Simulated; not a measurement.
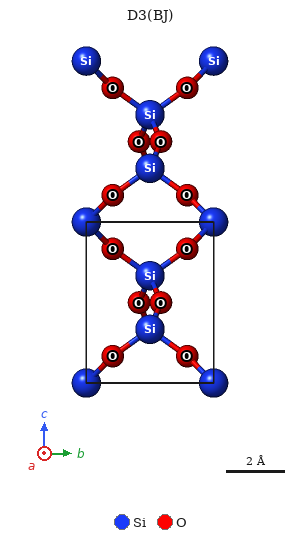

Solid SiO2 (set up in P6_422), relaxed (cell and atoms) with several dispersion corrections. The picture shows the result with D3(BJ). A ball-and-stick model of the cell of the calculation, repeated 1 × 1 × 2 with one cell outlined, seen along the a axis.

Computed with an electronic-structure code: PBE, built-in PAW. (plane-wave cutoff 420 eV; k-point mesh 6 × 6 × 5; occupations fermi-dirac; smearing width 0.05 eV; no spin polarisation; cell and atoms relaxed; force threshold 0.01 eV/Å)

```csv
dispersion correction,volume (Å³/atom),a (Å),c (Å)
D3(BJ),13.830,5.081,5.568
D3(BJ)-ATM,13.844,5.083,5.568
none,14.008,5.105,5.585
D4,?,?,?
```

Fill in the missing row.

With D4 the volume falls between D3(BJ)-ATM (13.844) and none (14.008). The calculation gives 13.922 Å³/atom (a = 5.092 Å, c = 5.581 Å). In order of volume: D3(BJ) < D3(BJ)-ATM < D4 < none; the spread is 1.3 %.

Whether another phase lies lower wasn't checked.

Run times: 4 timed runs behind this (inputs of 9 atoms) took 16 to 19 s of wall time each, on 4 threads of Arm Neoverse V1. Of these: PBE+D3(BJ) cell relaxation, 16 s; PBE cell relaxation, 16 s; PBE+D4 cell relaxation, 19 s. Each time covers all that its run computed. The hosts were shared, and the program was a development build.
